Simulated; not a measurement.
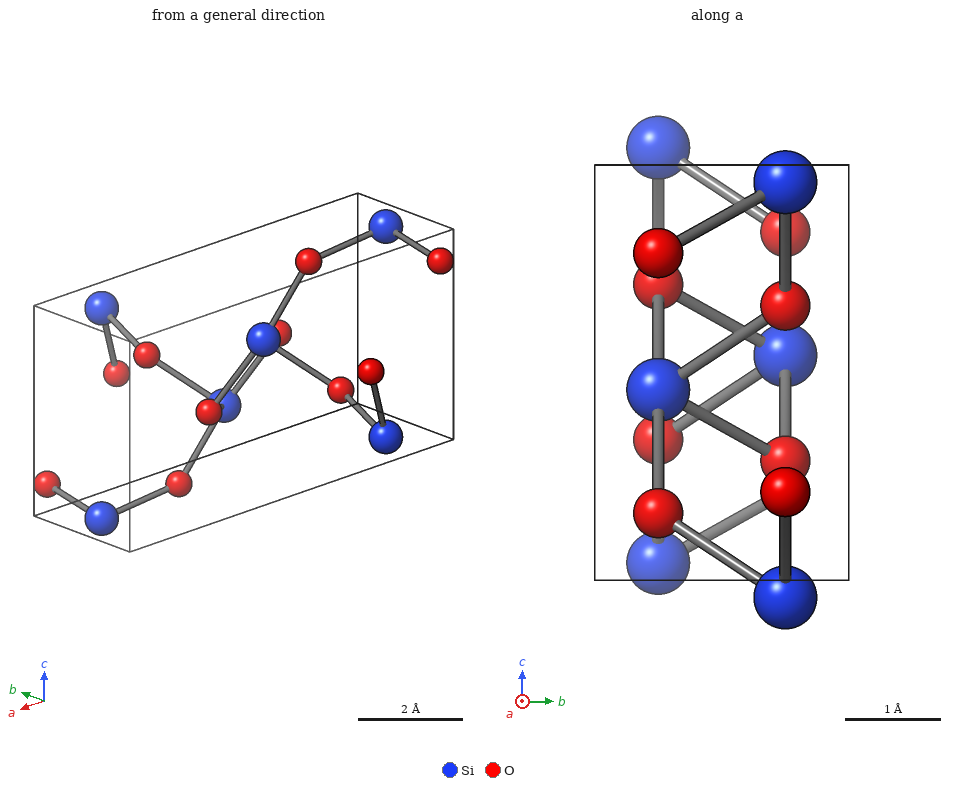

The figure gives a ball-and-stick picture of the atoms, viewed from a general direction and along the a axis. Atoms at the boundary of the conventional unit cell (the box) are drawn once for each face, edge or corner they touch.

Cell constants: a = 8.70 Å, b = 2.68 Å, c = 4.37 Å, α = 90.00°, β = 90.00°, γ = 90.00°.

The bonds drawn are O–Si up to 2.05 Å (cut-off distances).

Determine the stoichiometry.

SiO2. The cell holds 4 Si, 8 O, counting shared atoms by their share.

State the space group and its number.

Pnma (No. 62), with Si on 4c, O on 4c and O on 4c.

How far does the bonding extend?

The bonds build a three-dimensional framework.

Starting structure: a structure as deposited in the Crystallography Open Database, with elements exchanged, so it need not be a known form of the compound. This is the structure after a relaxation with DFT PBEsol, scalar-relativistic, plane waves, PAW.

Run time: the PBEsol cell relaxation behind this (12 atoms in its input) took 40 s (wall time) on 2 threads of Arm Neoverse V1, with a peak memory of 0.5 GiB. The host was shared, and the program was a development build.
